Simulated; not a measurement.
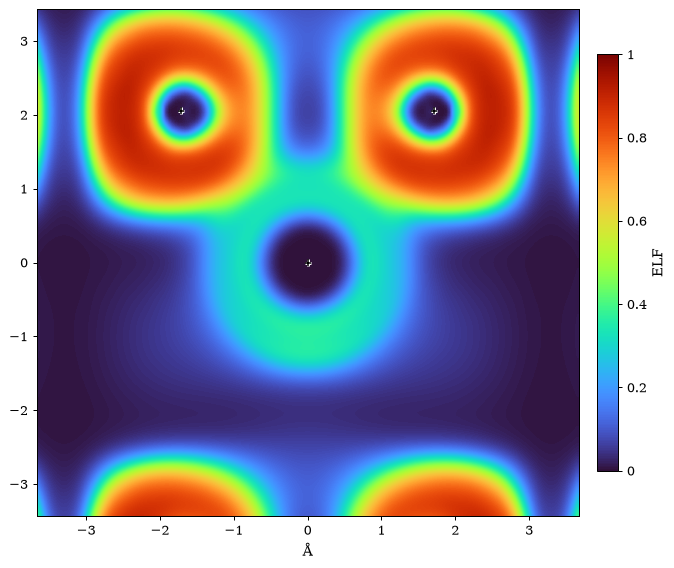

The ELF on a plane through atoms (crosses mark nuclei in the plane).

Level of theory: DFT PBE+D3(BJ), scalar-relativistic, plane waves, PAW.

Candidates:
A. SbS₂, a = 3.57 Å, b = 3.57 Å, c = 6.64 Å, α = 90.00°, β = 90.00°, γ = 120.00°. Space group P-6m2; a cell that goes back to a database of computed crystals (as listed there, or changed since), not necessarily the ambient phase; computed without spin polarisation.
B. HfS₂, a = 3.55 Å, b = 3.55 Å, c = 5.80 Å, α = 90.00°, β = 90.00°, γ = 120.00°. Space group P-3m1; a structure from a database of computed crystals, not necessarily the ambient phase; changed on purpose from its base cell (biaxial strain in the a-b plane, c and atoms relaxed: -1.5 %).
C. MoS₂, a = 3.15 Å, b = 3.15 Å, c = 6.65 Å, α = 90.00°, β = 90.00°, γ = 120.00°. Space group P-6m2; a cell that goes back to a database of computed crystals (as listed there, or changed since), not necessarily the ambient phase; computed without spin polarisation.

Q: Which candidate gave the map?

A: Candidate A: SbS₂ on the (110) plane of the conventional cell, which holds Sb and S. Sb–S (2.68 Å): the ELF peaks at about 0.85 in the valence shell of S, 0.8 Å from its nucleus, and is about 0.55 at the midpoint.

Run times: 3 timed runs behind this (PBE+D3(BJ) cell relaxation; inputs of 3 atoms) needed 2.6 to 45 s of wall time each, on 1 to 4 threads of AMD EPYC 9R45 (Zen 5) or Arm Neoverse V2. Launch command of the longest: `dft run input.yaml --threads 1 --pin off --max-ram 2560MiB --backend cpu --events-out ev --progress --plain --runs-dir out`. The hosts were shared, so the times are rough. The program was a development build.
